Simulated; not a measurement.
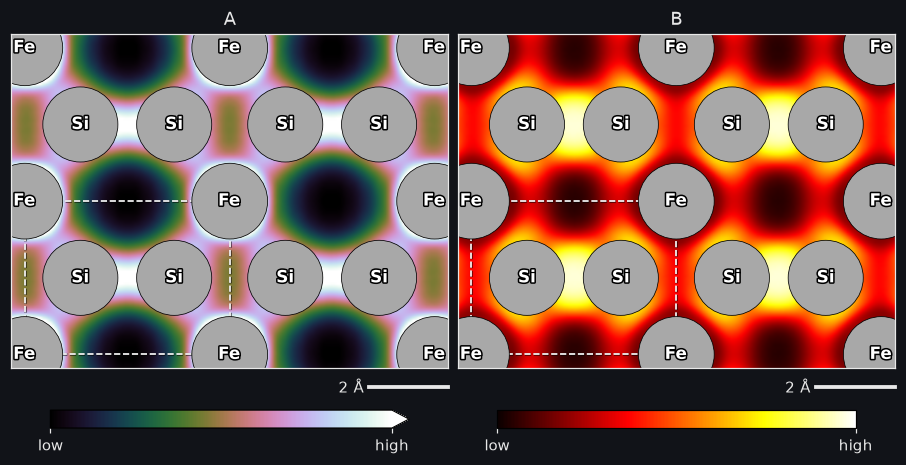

FeSi2: 2 fields on the (110) plane of the conventional cell, with unlabelled colour scales. Grey discs cover the atomic cores.

Space group P4/mmm; started from the FeSi2 prototype; changed on purpose from its base cell (volume × 1.040); computed pressure about −6 GPa in this cell; spin-polarised.

Theory: DFT PBE, scalar-relativistic, plane waves, PAW.

```
CELL_PARAMETERS angstrom
2.74435 0.00000 0.00000
0.00000 2.74435 0.00000
0.00000 0.00000 5.18562
ATOMIC_POSITIONS crystal
Fe 0.00000 0.00000 0.00000
Si 0.50000 0.50000 0.27100
Si 0.50000 0.50000 0.72900
```

**The panels show electron localisation function and valence pseudo-density in some order. Assign them.**

Panel A: valence pseudo-density. Panel B: electron localisation function. From the grid: Si–Si (2.38 Å): ρ at the midpoint is about 0.57 e/Å³; the ELF peaks at about 0.95 between the atoms. Fe–Si (2.40 Å): ρ at the midpoint is about 0.43 e/Å³; the ELF peaks at about 0.65 in the valence shell of Si, 0.9 Å from its nucleus, and is about 0.45 at the midpoint.

The PBE fixed-volume relaxation behind this (3 atoms in its input) took 18 s of wall time on 4 threads of Arm Neoverse V1, with a peak memory of 0.48 GiB. Command: `dft run input.yaml --threads 4 --pin off --max-ram 7168MiB --backend cpu --events-out ev --progress --plain --runs-dir out`. The host was shared, and the program was a development build.
